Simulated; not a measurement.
```yaml
crystal:
  lattice:
    - [6.29294, 0.00000, 0.00000]
    - [0.00000, 6.29294, 0.00000]
    - [0.00000, 0.00000, 6.29294]
  atoms:
    - { symbol: K, position: [0.00000, 0.00000, 0.00000] }
    - { symbol: K, position: [0.50000, 0.50000, 0.00000] }
    - { symbol: K, position: [0.50000, 0.00000, 0.50000] }
    - { symbol: K, position: [0.00000, 0.50000, 0.50000] }
    - { symbol: Cl, position: [0.50000, 0.00000, 0.00000] }
    - { symbol: Cl, position: [0.00000, 0.50000, 0.00000] }
    - { symbol: Cl, position: [0.00000, 0.00000, 0.50000] }
    - { symbol: Cl, position: [0.50000, 0.50000, 0.50000] }
```

Space group Fm-3m.

Method: DFT PBE, scalar-relativistic, plane waves, PAW.

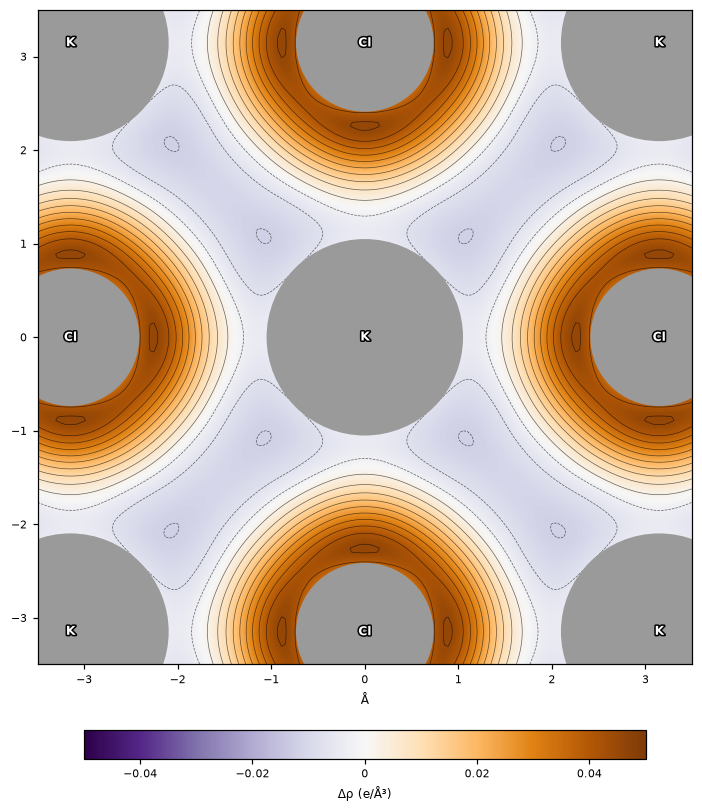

KCl. Bonding charge density, ρ(crystal) − Σ ρ(neutral atoms): a map on the (010) plane of the conventional cell, with grey discs over the atomic cores. Cores are masked to 1.0 Å (K) and 0.7 Å (Cl).

The plotted fields are those of the smooth pseudo-waves, so they aren't physical inside the PAW spheres.

### Describe the bonding charge.

Cl–K (3.15 Å): Δρ is +0.007 e/Å³ at the midpoint, so little or no bond charge builds up halfway.
Over the whole cell, outside the masked cores, the largest gain, 0.05 e/Å³, lies 0.9 Å from a chlorine nucleus, and the largest loss, 0.014 e/Å³, lies 1.7 Å from a potassium nucleus.
The rearranged charge, half the integral of |Δρ|, is about 0.19 e an atom.
Bader charges: K +0.84 and Cl −0.84 e.

### Does the calculation give a gap?

It is gapped, with a Kohn–Sham gap of 5.2 eV on the k-point mesh.

Run time: 6.9 s on 1 thread of Arm Neoverse V1 (shared host), peak memory 0.3 GiB.
